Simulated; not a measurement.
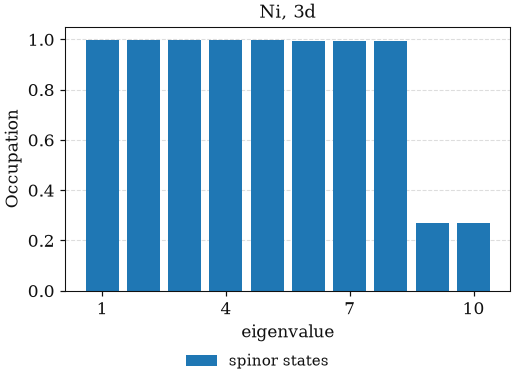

Eigenvalues of the local occupation matrix of the d shell (Löwdin-orthogonalised atomic projectors). System: NiI₂, space group R-3m, 3 atoms in the cell, NiI2 type. Level of theory: DFT PBEsol+U, spin-orbit coupling, plane waves, PAW, Ueff = 6 eV on Ni d, 6×6×6 k mesh, Gaussian smearing of 0.05 eV.

Counting eigenvalues over 0.6 as filled, Ni has 8 filled d states (d⁸); the eigenvalues sum to 8.5. The small eigenvalues come from mixing with neighbours' orbitals.

The run is magnetic, with a net spin moment of 2.0 μB a cell, so time reversal doesn't pair the spinor levels. Start of the run: natural orbitals of the symmetric run, filled by rank. Such runs often end in metastable states, so this need not be the lowest one. The atoms aren't at rest in this cell (largest force 0.7 eV/Å), so the relaxed material can differ.

Timing: the run behind this (3 atoms in its input) took 86 s on 4 threads of Arm Neoverse V2, with a peak memory of 1.4 GiB. The host was shared with other jobs. The program was a development build.
